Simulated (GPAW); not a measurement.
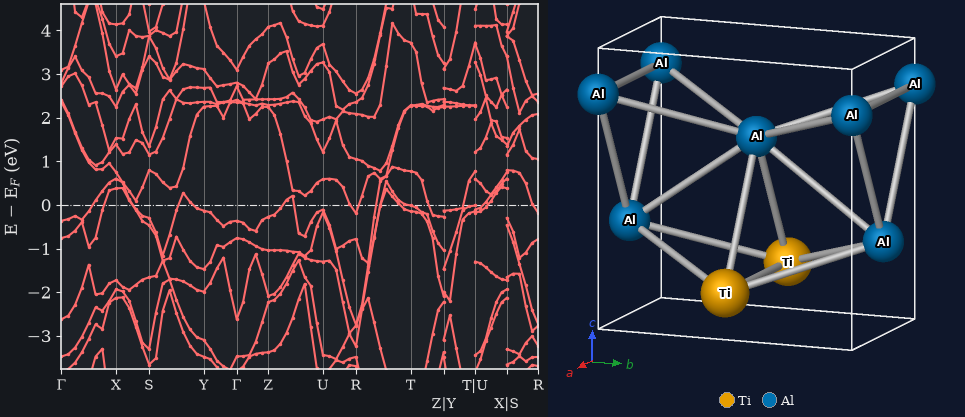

Band structure, beside the structure. Energies are counted from the Fermi level.

Calculation on TiAl3, space group Pmm2, 4 atoms in the cell; a = 2.84 Å, b = 4.68 Å, c = 4.90 Å, α = 90.00°, β = 90.00°, γ = 90.00°.

Level of theory: PBEsol, PAW data sets generated in the run's folder for this functional, no spin polarisation, no spin-orbit coupling, 8×5×5 k mesh, 600 eV cutoff, Fermi-Dirac smearing of 0.05 eV; code GPAW.

Q: Does this material conduct, going by its bands?

A: A metal: bands cross the Fermi level along this path.

The k mesh is thin for a metal, so its Fermi level is uncertain. The cell comes from a database of computed structures, and whether it is the stable form of this composition wasn't checked. Bands are joined in order of energy, so crossings between the computed points show as kinks or gaps. In reduced coordinates of the cell that was run, X is (0.5, 0, 0), S is (0.5, 0.5, 0), Y is (0, 0.5, 0), Z is (0, 0, 0.5), U is (0.5, 0, 0.5), R is (0.5, 0.5, 0.5) and T is (0, 0.5, 0.5).

Timing: the PBEsol band structure behind this (4 atoms in its input) took 87 s of wall time on one thread of Arm Neoverse V2. The host was shared, so the time is rough.
